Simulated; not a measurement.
# C8N: single-point calculation (part 1 of 3)

The run: single-point calculation of C8N (slab, 9 atoms in the cell). Method and program: DFT, PBEsol, plane waves, PAW, spin-polarised.

The structure derives from an entry of the Crystallography Open Database. Some settings of this run were made unusual or wrong on purpose.

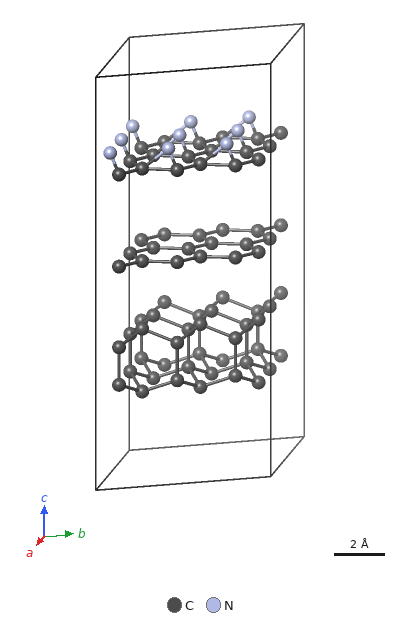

Figure 1. The structure (ball-and-stick view of the 3 × 3 repeat of the cell, with the vacuum cut short, seen slightly off an axis). An atom can appear more than once, as a periodic image.

**Outcome**

- outcome: converged
- electrons treated: 37
- free energy: −2332.6123 eV
- Fermi energy: 1.073 eV
- gap on the k-point mesh: none (metallic)
- net moment of the cell: 0.13 μB
- integrated absolute moment: 1.50 μB
- largest force (length of the vector): 72.312 eV/Å
- hardware: 2 threads of AMD EPYC (Zen 5), 32 GiB of memory available, shared host
- wall time: 71 s (CPU time 2.3 min)
- peak memory: 1 GiB

**Remarks**

A setting was made wrong on purpose: a mesh that breaks the symmetry (`kpoints.mp_grid.grid`). It hardly changed the energy here: the run converged to that of the sound run within 1 meV per atom. The program warns: the k-point mesh lowers the symmetry that the run can use.

**Input file**
```yaml
crystal:
  lattice:
    - [2.4988149563, 0.0, 0.0]
    - [-1.2494074781, 2.1640372315, 0.0]
    - [0.0, 0.0, 25.763868273]
  atoms:
    - { symbol: C, position: [0.3333333334, 0.6666666667, 0.3299194015] }
    - { symbol: C, position: [0.6666666666, 0.3333333333, 0.3502041956] }
    - { symbol: C, position: [0.6666666666, 0.3333333333, 0.4106688376] }
    - { symbol: C, position: [0.3333333334, 0.6666666667, 0.4309536318] }
    - { symbol: C, position: [0.3333333334, 0.6666666667, 0.5397810204] }
    - { symbol: C, position: [0.6666666666, 0.3333333333, 0.5403661502] }
    - { symbol: C, position: [0.6666666666, 0.3333333333, 0.6885463836] }
    - { symbol: C, position: [0.3333333334, 0.6666666667, 0.6885498352] }
    - { symbol: "N", position: [0.5833333334, 1.1666666667, 0.7226544208], spin: 3.0 }
basis:
  ecutwfc: 420
kpoints:
  mp_grid: { grid: [12, 11, 2] }
hamiltonian:
  xc: pbesol
scf:
  occupations: { method: gaussian, width: 0.05 }
  max_iter: 100
output:
  forces: true
  eigenvalues: true
  stress: true
magnetization:
  spin_polarized: true
efield:
  axis: 3
  dipole_correction: true
  ramp_width: 0.04
```

Launch command:
```bash
dft run input.yaml --threads 2 --pin off --max-ram 5120MiB --backend cpu --events-out ev --progress --plain --runs-dir out
```

**The program's output**
```
Warning: crystal.symmetry: narrowed to the stabiliser of the k-point mesh — unitary ops 2 → 1; excluded 1 operation that carries a point of the 12×11×2 mesh (shift [0, 0, 0]) off the mesh (the run samples exactly the mesh kpoints.mp_grid names, as under crystal.symmetry.detect: false, and its converged state has the mesh's symmetry, not the crystal's; ε∞, the Born charges and the force constants of a linear response (`dielectric:` by the response, `phonons.method: dfpt`) are averaged over those of the crystal's operations that the state keeps within a tolerance, where `mesh_tensors`, `unaveraged_element` or `gamma_mean_max_change_ev_ang2` stands beside them; a row that `dielectric.field_direction` solves alone is averaged likewise, with nothing beside; a Γ-centred mesh of equal divisions is mapped onto itself by every operation and keeps the whole group, as does a half-shifted one under kpoints.further_shifts: images)
Engine: dft, x86_64-unknown-linux-gnu
Pseudopotentials: kind: paw
Pseudopotential: C, paw, valence charge 4, recommended cutoff 420 eV (normal), C.paw
Pseudopotential: N, paw, valence charge 5, recommended cutoff 420 eV (normal), N.paw
Functional definition: PBEsol
  exchange = pbesol_x
  correlation = pbesol_c
Crystal: 9 atoms, lattice volume = 139.319 Å³
Basis set: ecut = 420 eV, 2697 PW (Γ), exchange–correlation on 36×36×360 points (8 copies of the dense FFT grid, shifted against one another)
Bands: 29, of which v1, the nominal top of the filled ones, is band 19 counted from 1 (18 counted from 0)
Symmetry: 1 space group operations
k-points: 134 of 264 (time reversal used)
Non-local potential: C, projectors of the file, l = 0: 2, l = 1: 2, l = 2: 1
Non-local potential: N, projectors of the file, l = 0: 2, l = 1: 2, l = 2: 1
PAW form: soft (Blöchl's): semilocal exchange-correlation on the pseudo side does not see the compensation charge
PAW frozen core: C, regenerated for the run's functional, and the local potential with it (the file was generated under x = pbe(κ = 0.804, μ = 0.2195149727645171), c = pbe(β = 0.06672455060314922))
PAW frozen core: N, regenerated for the run's functional, and the local potential with it (the file was generated under x = pbe(κ = 0.804, μ = 0.2195149727645171), c = pbe(β = 0.06672455060314922))
PAW one-centre angular grid: C, 110 points (default); XC on 64 Gauss nodes
PAW one-centre angular grid: N, 110 points (default); XC on 64 Gauss nodes
Starting moments: Σ|m| = 3 μB on 1 of 9 sites
Initial wavefunctions: pseudopotential atomic-orbital guess
Functional: x = pbesol(κ = 0.804, μ = 0.12345679012345678), c = pbesol(β = 0.046)
```
